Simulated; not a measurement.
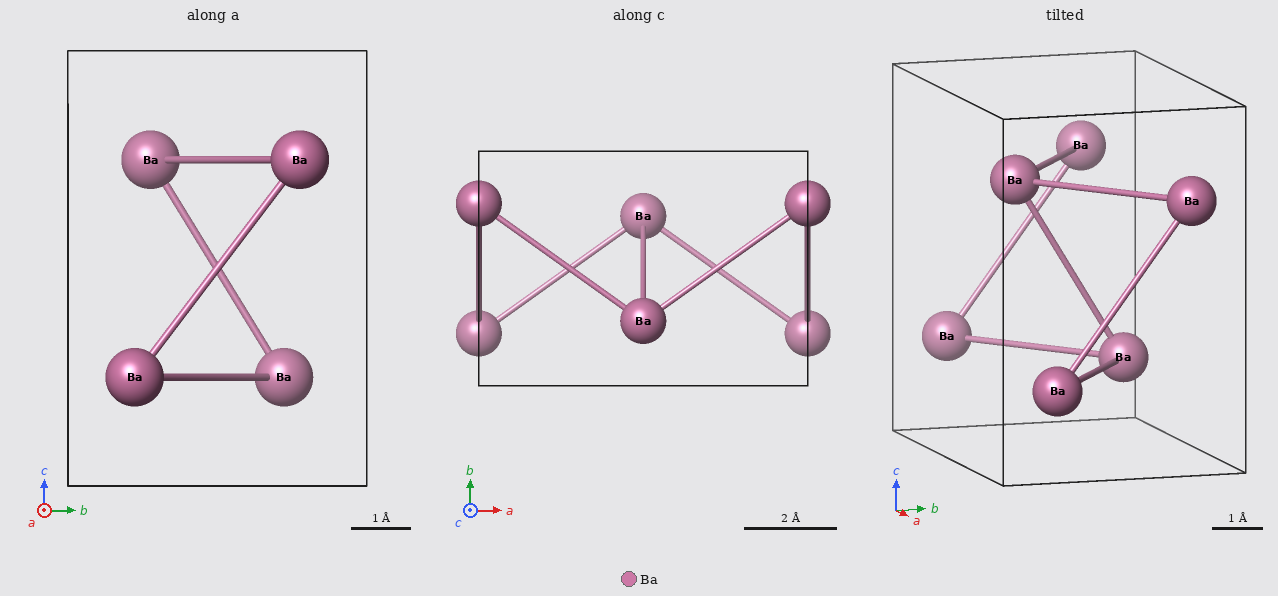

An orthographic ball-and-stick view of the structure, along the a axis, along the c axis and slightly off an axis. The parallelepiped is the conventional unit cell. Cell: a = 7.196 Å, b = 5.138 Å, c = 7.486 Å, α = 90.00°, β = 90.00°, γ = 90.00°.

Explain the picture.

- The element is barium.
- It is base-centred orthorhombic, space group Cmcm (No. 63).
- The cell holds four atoms.
- Each Ba atom is coordinated by eight Ba in a distorted cubic arrangement at about 4.4 to 4.7 Å.
- The bonds build a three-dimensional framework.

Provenance: a structure listed in the Materials Project. The cell was then strained or its atoms displaced on purpose. An electronic-structure calculation with the program was run on it.

Cost: the PBEsol single point behind this (2 atoms in its input) took 14 s of wall time on one thread (processor not recorded). The program was a development build.
